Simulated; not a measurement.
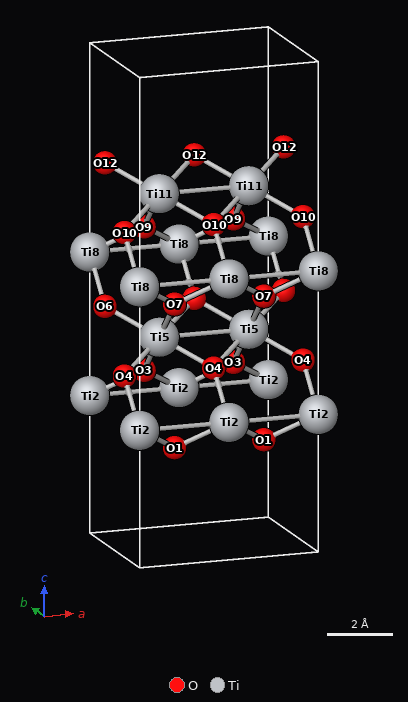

The starting structure (ball-and-stick view of the 2 × 1 repeat of the cell, with the vacuum cut short, seen slightly off an axis; atoms are numbered from 1 in the order of the input). An atom can appear more than once, as a periodic image. Near neighbours in the periodic cell (some may lie outside the picture): O has 2 Ti at 1.94 Å; Ti has 5 O at 1.94 to 1.98 Å and 2 Ti at 2.94 Å; O has 3 Ti at 1.94 to 1.98 Å; Ti has 6 O at 1.94 to 1.98 Å and 2 Ti at 2.94 Å.

# Run report: TiO2, geometry relaxation (part 1 of 3)

TiO2 (slab, 12 atoms in the cell), computed with DFT PBEsol, scalar-relativistic, plane waves, PAW, no spin polarisation.

The structure derives from an entry of the Crystallography Open Database. The input holds or restrains some coordinates. It belongs to a series of runs on one base structure; here: clean slab, lower half held. Figures and captions count atoms from 1; the log counts them from 0 in places.

Input file:
```yaml
crystal:
  lattice:
    - [2.9389940238, 0.0, 0.0]
    - [0.0, 4.5912476139, 0.0]
    - [0.0, 0.0, 25.6826117198]
  atoms:
    - { symbol: O, position: [0.5, 0.1955612559, 0.330963225] }
    - { symbol: Ti, position: [0.0, 0.0, 0.3659234603] }
    - { symbol: O, position: [0.5, 0.8044387441, 0.4008836956] }
    - { symbol: O, position: [0.0, 0.3044387441, 0.4203475848] }
    - { symbol: Ti, position: [0.5, 0.5, 0.4553078201] }
    - { symbol: O, position: [0.0, 0.6955612559, 0.4902680554] }
    - { symbol: O, position: [0.5, 0.1955612559, 0.5097319446] }
    - { symbol: Ti, position: [0.0, 0.0, 0.5446921799] }
    - { symbol: O, position: [0.5, 0.8044387441, 0.5796524152] }
    - { symbol: O, position: [0.0, 0.3044387441, 0.5991163044] }
    - { symbol: Ti, position: [0.5, 0.5, 0.6340765397] }
    - { symbol: O, position: [0.0, 0.6955612559, 0.669036775] }
basis:
  ecutwfc: 420
kpoints:
  mp_grid: { grid: [9, 6, 1] }
hamiltonian:
  xc: pbesol
scf:
  occupations: { method: gaussian, width: 0.05 }
output:
  forces: true
  eigenvalues: true
  write_density: true
  write_potential: true
  elf: true
  volumetric_format: npy
relax:
  adjacent_minimum: "off"
  f_tol: 0.03
  max_steps: 70
  constraints: [{ sites: [0, 1, 2, 3, 4, 5] }]
efield:
  axis: 3
  dipole_correction: true
  ramp_width: 0.04
```

Launch command:
```bash
dft run input.yaml --threads 2 --pin off --max-ram 5120MiB --backend cpu --events-out ev --progress --plain --runs-dir out
```

The program's output:
```
Engine: dft, x86_64-unknown-linux-gnu
Pseudopotentials: kind: paw
Pseudopotential: O, paw, valence charge 6, recommended cutoff 420 eV (normal), O.paw
Pseudopotential: Ti, paw, valence charge 12, recommended cutoff 420 eV (normal), Ti.paw
Functional definition: PBEsol
  exchange = pbesol_x
  correlation = pbesol_c
Crystal: 12 atoms, lattice volume = 346.552 Å³
Basis set: ecut = 420 eV, 6743 PW (Γ), exchange–correlation on 40×64×360 points (8 copies of the dense FFT grid, shifted against one another)
Bands: 60, of which v1, the nominal top of the filled ones, is band 48 counted from 1 (47 counted from 0)
Symmetry: 2 space group operations
k-points: 20 of 54 (time reversal used)
Non-local potential: O, projectors of the file, l = 0: 2, l = 1: 2, l = 2: 1
Non-local potential: Ti, projectors of the file, l = 0: 3, l = 1: 2, l = 2: 3, l = 3: 1
PAW form: soft (Blöchl's): semilocal exchange-correlation on the pseudo side does not see the compensation charge
PAW frozen core: O, regenerated for the run's functional, and the local potential with it (the file was generated under x = pbe(κ = 0.804, μ = 0.2195149727645171), c = pbe(β = 0.06672455060314922))
PAW frozen core: Ti, regenerated for the run's functional, and the local potential with it (the file was generated under x = pbe(κ = 0.804, μ = 0.2195149727645171), c = pbe(β = 0.06672455060314922))
PAW one-centre angular grid: O, 110 points (default); XC on 64 Gauss nodes
PAW one-centre angular grid: Ti, 590 points (default); XC on 64 Gauss nodes
Initial density: superposition of atomic densities (neutral atoms: chi_scale 0, normalization atom), corrected by the library's trained network
Initial wavefunctions: pseudopotential atomic-orbital guess
Functional: x = pbesol(κ = 0.804, μ = 0.12345679012345678), c = pbesol(β = 0.046)
SCF iter   1: F=—  HF=-14396.539893 eV  |F-HF|=—  |Δ(HF+E_count)|=         —  Δρ=1.10e-2  dr2=3.60e-1  ethr=1.77e-3  p=0.000 e·Å  D=1.64e-13 V/Å  ΔV_dip=-0.00 eV  dr2_dipole=1.65e-8  V_vac-E_F(+/−)=6.33/6.33 eV  ⟨swp⟩=7.5  Hψ=5281  notcnv=0
efield: sawtooth ramp at fractional position 0.9800 (placed from the atoms, in the widest stretch of the axis that holds none; the zero of the levels goes with the place), width 0.0400; the density the first Hamiltonian is built on has a dipole p = 0.000 e·Å; the dipole correction subtracts the counter field D = 1.64e-13 V/Å, which shifts the + side's vacuum level by -0.00 eV against the − side's; the planar-averaged density in the ramp window peaks in size at 1.2e-6 e/Å³
preconditioner: auto → Resta (q_TF=auto, 2.203 Å⁻¹)  ε∞=4.1  [insulator: Δε(μ)=2.144 eV  Ē_g=9.108 eV  σ=0.050 eV  W_gap=1.00  n_scr=58 (ndim 8)  ℏωp=16.0 eV  f_vac=0.599  D(μ)=0.00/eV (n_scr^D=0)  ε∞_Penn≈4.1  vacuum switching on, ρ_ref=6.0e-3 e/Å³]
SCF iter   2: F=—  HF=-14396.513129 eV  |F-HF|=—  |Δ(HF+E_count)|=   2.68e-2  Δρ=8.68e-3  dr2=2.70e-1  ethr=3.75e-4  p=-0.000 e·Å  D=-1.90e-5 V/Å  ΔV_dip=0.00 eV  dr2_dipole=8.42e-9  V_vac-E_F(+/−)=6.40/6.40 eV  ⟨swp⟩=2.0  Hψ=2150  notcnv=0  defer=109
SCF iter   3: F=—  HF=-14396.471401 eV  |F-HF|=—  |Δ(HF+E_count)|=   4.17e-2  Δρ=2.07e-3  dr2=1.28e-2  ethr=2.81e-4  p=-0.000 e·Å  D=-1.12e-5 V/Å  ΔV_dip=0.00 eV  dr2_dipole=2.91e-9  V_vac-E_F(+/−)=6.45/6.44 eV  ⟨swp⟩=2.0  Hψ=1701  notcnv=0  defer=109
SCF iter   4: F=—  HF=-14396.470619 eV  |F-HF|=—  |Δ(HF+E_count)|=   7.82e-4  Δρ=1.26e-3  dr2=5.66e-3  ethr=1.33e-5  p=-0.000 e·Å  D=-2.03e-7 V/Å  ΔV_dip=0.00 eV  dr2_dipole=5.85e-10  V_vac-E_F(+/−)=6.47/6.47 eV  ⟨swp⟩=3.2  Hψ=2512  notcnv=0  defer=109
SCF iter   5: F=—  HF=-14396.470199 eV  |F-HF|=—  |Δ(HF+E_count)|=   4.20e-4  Δρ=3.77e-4  dr2=3.89e-4  ethr=5.90e-6  p=-0.000 e·Å  D=-8.98e-7 V/Å  ΔV_dip=0.00 eV  dr2_dipole=7.16e-11  V_vac-E_F(+/−)=6.48/6.48 eV  ⟨swp⟩=2.0  Hψ=1622  notcnv=0  defer=109
SCF iter   6: F=—  HF=-14396.470415 eV  |F-HF|=—  |Δ(HF+E_count)|=   2.16e-4  Δρ=8.22e-5  dr2=3.18e-5  ethr=4.05e-7  p=-0.000 e·Å  D=-6.00e-6 V/Å  ΔV_dip=0.00 eV  dr2_dipole=1.81e-9  V_vac-E_F(+/−)=6.48/6.47 eV  ⟨swp⟩=2.5  Hψ=1878  notcnv=0  defer=109
SCF iter   7: F=-14396.470429 eV  HF=-14396.470429 eV  |F-HF|=2.75e-7  |Δ(HF+E_count)|=   1.40e-5  Δρ=4.31e-5  dr2=7.79e-6  ethr=2.34e-8  p=0.000 e·Å  D=1.12e-6 V/Å  ΔV_dip=-0.00 eV  dr2_dipole=2.10e-10  V_vac-E_F(+/−)=6.47/6.47 eV  ⟨swp⟩=19.2  Hψ=12923  notcnv=0
SCF 1 converged in 7 iterations: F = -14396.470429 eV  dr2 = 7.79e-6
  greatest PAW one-centre occupation: 0.999 electrons in one spin orbital (limit 2), on the Ti atom at site 4 (counted from 0), in its partial waves of l = 0
relax step   1: F+E_penalty+E_count = -14396.47042923 eV  Δ(F+E_penalty+E_count) = +0.000e0 eV  max|allowed force component| = 3.837e0 eV/Å  Δτ_max = 0.0000 Å  (7 SCF iters, dr2 threshold 2.25e-5 eV, accepted)
Initial density: handed on by an earlier stage of this run
Initial wavefunctions: those handed on with the density
iter 1 solved again at ethr=1.91e-4 eV; its pass at ethr=3.10e-3 eV (dr2=1.83e-1 eV) is discarded
SCF iter   1: F=—  HF=-14396.934397 eV  |F-HF|=—  |Δ(HF+E_count)|=         —  Δρ=6.34e-3  dr2=1.86e-1  ethr=1.91e-4  p=0.000 e·Å  D=1.77e-6 V/Å  ΔV_dip=-0.00 eV  dr2_dipole=9.09e-3  V_vac-E_F(+/−)=6.47/6.47 eV  ⟨swp⟩=1.5  Hψ=3768  notcnv=0  defer=104
efield: sawtooth ramp at fractional position 0.9800 (handed on by an earlier solve), width 0.0400; the density the first Hamiltonian is built on has a dipole p = 0.000 e·Å; the dipole correction subtracts the counter field D = 1.77e-6 V/Å, which shifts the + side's vacuum level by -0.00 eV against the − side's; the planar-averaged density in the ramp window peaks in size at 2.3e-6 e/Å³
preconditioner: auto → Resta (q_TF=auto, 2.203 Å⁻¹)  ε∞=4.0  [insulator: Δε(μ)=2.297 eV  Ē_g=9.277 eV  σ=0.050 eV  W_gap=1.00  n_scr=58 (ndim 8)  ℏωp=16.0 eV  f_vac=0.600  D(μ)=0.00/eV (n_scr^D=0)  ε∞_Penn≈4.0  vacuum switching on, ρ_ref=6.2e-3 e/Å³]
SCF iter   2: F=—  HF=-14396.884838 eV  |F-HF|=—  |Δ(HF+E_count)|=   4.96e-2  Δρ=3.40e-3  dr2=5.14e-2  ethr=1.91e-4  p=-0.026 e·Å  D=-1.37e-2 V/Å  ΔV_dip=0.35 eV  dr2_dipole=1.82e-4  V_vac-E_F(+/−)=6.77/6.42 eV  ⟨swp⟩=3.1  Hψ=1881  notcnv=0  defer=104
SCF iter   3: F=—  HF=-14396.876367 eV  |F-HF|=—  |Δ(HF+E_count)|=   8.47e-3  Δρ=3.30e-3  dr2=4.48e-2  ethr=5.35e-5  p=-0.021 e·Å  D=-1.10e-2 V/Å  ΔV_dip=0.28 eV  dr2_dipole=1.22e-3  V_vac-E_F(+/−)=6.72/6.44 eV  ⟨swp⟩=2.0  Hψ=1994  notcnv=0  defer=110
SCF iter   4: F=—  HF=-14396.869934 eV  |F-HF|=—  |Δ(HF+E_count)|=   6.43e-3  Δρ=1.01e-3  dr2=4.25e-3  ethr=4.67e-5  p=-0.027 e·Å  D=-1.43e-2 V/Å  ΔV_dip=0.37 eV  dr2_dipole=2.17e-6  V_vac-E_F(+/−)=6.80/6.43 eV  ⟨swp⟩=2.0  Hψ=1764  notcnv=0  defer=110
SCF iter   5: F=—  HF=-14396.869568 eV  |F-HF|=—  |Δ(HF+E_count)|=   3.66e-4  Δρ=3.01e-4  dr2=2.50e-4  ethr=4.43e-6  p=-0.029 e·Å  D=-1.50e-2 V/Å  ΔV_dip=0.38 eV  dr2_dipole=5.55e-7  V_vac-E_F(+/−)=6.82/6.44 eV  ⟨swp⟩=2.1  Hψ=1711  notcnv=0  defer=110
SCF iter   6: F=—  HF=-14396.869763 eV  |F-HF|=—  |Δ(HF+E_count)|=   1.95e-4  Δρ=1.41e-4  dr2=7.46e-5  ethr=2.60e-7  p=-0.029 e·Å  D=-1.54e-2 V/Å  ΔV_dip=0.39 eV  dr2_dipole=7.41e-8  V_vac-E_F(+/−)=6.83/6.43 eV  ⟨swp⟩=2.3  Hψ=1764  notcnv=0  defer=110
SCF iter   7: F=-14396.869778 eV  HF=-14396.869778 eV  |F-HF|=4.75e-8  |Δ(HF+E_count)|=   1.45e-5  Δρ=5.65e-5  dr2=9.35e-6  ethr=7.77e-8  p=-0.030 e·Å  D=-1.54e-2 V/Å  ΔV_dip=0.40 eV  dr2_dipole=2.89e-8  V_vac-E_F(+/−)=6.83/6.43 eV  ⟨swp⟩=22.2  Hψ=13209  notcnv=0
SCF 2 converged in 7 iterations: F = -14396.869778 eV  dr2 = 9.35e-6
  greatest PAW one-centre occupation: 0.999 electrons in one spin orbital (limit 2), on the Ti atom at site 7 (counted from 0), in its partial waves of l = 0
relax step   2: F+E_penalty+E_count = -14396.86977775 eV  Δ(F+E_penalty+E_count) = -3.993e-1 eV  max|allowed force component| = 2.349e0 eV/Å  Δτ_max = 0.1698 Å  (7 SCF iters, dr2 threshold 1.00e-4 eV, accepted)
iter 1 solved again at ethr=2.88e-4 eV; its pass at ethr=3.10e-3 eV (dr2=2.77e-1 eV) is discarded
SCF iter   1: F=—  HF=-14397.147964 eV  |F-HF|=—  |Δ(HF+E_count)|=         —  Δρ=9.79e-3  dr2=2.79e-1  ethr=2.88e-4  p=-0.030 e·Å  D=-1.54e-2 V/Å  ΔV_dip=0.40 eV  dr2_dipole=2.40e-3  V_vac-E_F(+/−)=6.78/6.39 eV  ⟨swp⟩=1.4  Hψ=4071  notcnv=0  defer=114
efield: sawtooth ramp at fractional position 0.9800 (handed on by an earlier solve), width 0.0400; the density the first Hamiltonian is built on has a dipole p = -0.030 e·Å; the dipole correction subtracts the counter field D = -1.54e-2 V/Å, which shifts the + side's vacuum level by +0.40 eV against the − side's; the planar-averaged density in the ramp window peaks in size at 3.5e-7 e/Å³
preconditioner: auto → Resta (q_TF=auto, 2.203 Å⁻¹)  ε∞=3.9  [insulator: Δε(μ)=2.298 eV  Ē_g=9.321 eV  σ=0.050 eV  W_gap=1.00  n_scr=58 (ndim 8)  ℏωp=16.0 eV  f_vac=0.597  D(μ)=0.00/eV (n_scr^D=0)  ε∞_Penn≈3.9  vacuum switching on, ρ_ref=6.3e-3 e/Å³]
SCF iter   2: F=—  HF=-14397.064083 eV  |F-HF|=—  |Δ(HF+E_count)|=   8.39e-2  Δρ=4.79e-3  dr2=7.03e-2  ethr=2.88e-4  p=-0.014 e·Å  D=-7.10e-3 V/Å  ΔV_dip=0.18 eV  dr2_dipole=3.13e-4  V_vac-E_F(+/−)=6.58/6.40 eV  ⟨swp⟩=3.0  Hψ=2017  notcnv=0  defer=114
SCF iter   3: F=—  HF=-14397.056570 eV  |F-HF|=—  |Δ(HF+E_count)|=   7.51e-3  Δρ=4.51e-3  dr2=7.65e-2  ethr=7.32e-5  p=-0.003 e·Å  D=-1.48e-3 V/Å  ΔV_dip=0.04 eV  dr2_dipole=5.40e-5  V_vac-E_F(+/−)=6.43/6.39 eV  ⟨swp⟩=2.0  Hψ=2071  notcnv=0  defer=116
SCF iter   4: F=—  HF=-14397.044831 eV  |F-HF|=—  |Δ(HF+E_count)|=   1.17e-2  Δρ=1.15e-3  dr2=5.06e-3  ethr=7.32e-5  p=-0.001 e·Å  D=-4.03e-4 V/Å  ΔV_dip=0.01 eV  dr2_dipole=2.33e-4  V_vac-E_F(+/−)=6.41/6.40 eV  ⟨swp⟩=2.7  Hψ=1813  notcnv=0  defer=116
SCF iter   5: F=—  HF=-14397.044446 eV  |F-HF|=—  |Δ(HF+E_count)|=   3.86e-4  Δρ=6.05e-4  dr2=1.28e-3  ethr=5.27e-6  p=0.004 e·Å  D=2.13e-3 V/Å  ΔV_dip=-0.05 eV  dr2_dipole=3.01e-5  V_vac-E_F(+/−)=6.35/6.41 eV  ⟨swp⟩=2.2  Hψ=1790  notcnv=0  defer=116
SCF iter   6: F=—  HF=-14397.044387 eV  |F-HF|=—  |Δ(HF+E_count)|=   5.86e-5  Δρ=1.87e-4  dr2=1.24e-4  ethr=1.33e-6  p=0.004 e·Å  D=2.12e-3 V/Å  ΔV_dip=-0.05 eV  dr2_dipole=2.44e-8  V_vac-E_F(+/−)=6.35/6.40 eV  ⟨swp⟩=2.1  Hψ=1697  notcnv=0  defer=114
SCF iter   7: F=—  HF=-14397.044412 eV  |F-HF|=—  |Δ(HF+E_count)|=   2.48e-5  Δρ=1.16e-4  dr2=5.43e-5  ethr=1.04e-7  p=0.004 e·Å  D=2.29e-3 V/Å  ΔV_dip=-0.06 eV  dr2_dipole=2.94e-8  V_vac-E_F(+/−)=6.35/6.40 eV  ⟨swp⟩=20.2  Hψ=12255  notcnv=0
SCF iter   8: F=-14397.044416 eV  HF=-14397.044419 eV  |F-HF|=2.17e-6  |Δ(HF+E_count)|=   6.74e-6  Δρ=5.33e-5  dr2=1.06e-5  ethr=5.65e-8  p=0.005 e·Å  D=2.38e-3 V/Å  ΔV_dip=-0.06 eV  dr2_dipole=2.17e-7  V_vac-E_F(+/−)=6.34/6.40 eV  ⟨swp⟩=15.0  Hψ=11544  notcnv=0
SCF 3 converged in 8 iterations: F = -14397.044416 eV  dr2 = 1.06e-5
relax step   3: F+E_penalty+E_count = -14397.04441644 eV  Δ(F+E_penalty+E_count) = -1.746e-1 eV  max|allowed force component| = 7.103e-1 eV/Å  Δτ_max = 0.1184 Å  (8 SCF iters, dr2 threshold 1.00e-4 eV, accepted)
iter 1 solved again at ethr=3.46e-4 eV; its pass at ethr=3.10e-3 eV (dr2=3.32e-1 eV) is discarded
SCF iter   1: F=—  HF=-14397.219760 eV  |F-HF|=—  |Δ(HF+E_count)|=         —  Δρ=1.03e-2  dr2=3.33e-1  ethr=3.46e-4  p=0.005 e·Å  D=2.38e-3 V/Å  ΔV_dip=-0.06 eV  dr2_dipole=3.66e-3  V_vac-E_F(+/−)=6.39/6.46 eV  ⟨swp⟩=1.1  Hψ=4709  notcnv=0  defer=86
efield: sawtooth ramp at fractional position 0.9800 (handed on by an earlier solve), width 0.0400; the density the first Hamiltonian is built on has a dipole p = 0.005 e·Å; the dipole correction subtracts the counter field D = 2.38e-3 V/Å, which shifts the + side's vacuum level by -0.06 eV against the − side's; the planar-averaged density in the ramp window peaks in size at 2.3e-6 e/Å³
preconditioner: auto → Resta (q_TF=auto, 2.203 Å⁻¹)  ε∞=3.9  [insulator: Δε(μ)=2.352 eV  Ē_g=9.435 eV  σ=0.050 eV  W_gap=1.00  n_scr=58 (ndim 8)  ℏωp=16.0 eV  f_vac=0.605  D(μ)=0.00/eV (n_scr^D=0)  ε∞_Penn≈3.9  vacuum switching on, ρ_ref=6.5e-3 e/Å³]
SCF iter   2: F=—  HF=-14397.136802 eV  |F-HF|=—  |Δ(HF+E_count)|=   8.30e-2  Δρ=5.47e-3  dr2=8.36e-2  ethr=3.46e-4  p=-0.013 e·Å  D=-6.83e-3 V/Å  ΔV_dip=0.18 eV  dr2_dipole=1.68e-5  V_vac-E_F(+/−)=6.59/6.42 eV  ⟨swp⟩=3.2  Hψ=2255  notcnv=0  defer=96
SCF iter   3: F=—  HF=-14397.125338 eV  |F-HF|=—  |Δ(HF+E_count)|=   1.15e-2  Δρ=3.99e-3  dr2=5.85e-2  ethr=8.71e-5  p=-0.017 e·Å  D=-8.93e-3 V/Å  ΔV_dip=0.23 eV  dr2_dipole=1.80e-5  V_vac-E_F(+/−)=6.64/6.42 eV  ⟨swp⟩=2.3  Hψ=2054  notcnv=0  defer=103
SCF iter   4: F=—  HF=-14397.116381 eV  |F-HF|=—  |Δ(HF+E_count)|=   8.96e-3  Δρ=1.13e-3  dr2=4.33e-3  ethr=6.09e-5  p=-0.018 e·Å  D=-9.60e-3 V/Å  ΔV_dip=0.25 eV  dr2_dipole=2.56e-4  V_vac-E_F(+/−)=6.67/6.42 eV  ⟨swp⟩=2.1  Hψ=1786  notcnv=0  defer=106
SCF iter   5: F=—  HF=-14397.115977 eV  |F-HF|=—  |Δ(HF+E_count)|=   4.03e-4  Δρ=5.45e-4  dr2=9.65e-4  ethr=4.51e-6  p=-0.023 e·Å  D=-1.22e-2 V/Å  ΔV_dip=0.31 eV  dr2_dipole=1.08e-5  V_vac-E_F(+/−)=6.73/6.42 eV  ⟨swp⟩=2.5  Hψ=1779  notcnv=0  defer=108
SCF iter   6: F=—  HF=-14397.116012 eV  |F-HF|=—  |Δ(HF+E_count)|=   3.50e-5  Δρ=2.42e-4  dr2=2.07e-4  ethr=1.00e-6  p=-0.024 e·Å  D=-1.24e-2 V/Å  ΔV_dip=0.32 eV  dr2_dipole=9.72e-7  V_vac-E_F(+/−)=6.74/6.42 eV  ⟨swp⟩=2.0  Hψ=1674  notcnv=0  defer=108
SCF iter   7: F=-14397.116034 eV  HF=-14397.116024 eV  |F-HF|=1.00e-5  |Δ(HF+E_count)|=   1.20e-5  Δρ=7.86e-5  dr2=2.55e-5  ethr=4.81e-8  p=-0.024 e·Å  D=-1.26e-2 V/Å  ΔV_dip=0.32 eV  dr2_dipole=1.84e-7  V_vac-E_F(+/−)=6.74/6.42 eV  ⟨swp⟩=19.9  Hψ=12422  notcnv=0
SCF 4 converged in 7 iterations: F = -14397.116034 eV  dr2 = 2.55e-5
relax step   4: F+E_penalty+E_count = -14397.11603435 eV  Δ(F+E_penalty+E_count) = -7.162e-2 eV  max|allowed force component| = 6.782e-1 eV/Å  Δτ_max = 0.1800 Å  (7 SCF iters, dr2 threshold 4.61e-5 eV, accepted)
```

A run of the PBEsol relaxation behind this (12 atoms in its input) took 3 min of wall time on 2 threads of Arm Neoverse V2, with a peak memory of 0.72 GiB. The host was shared, and the program was a development build.
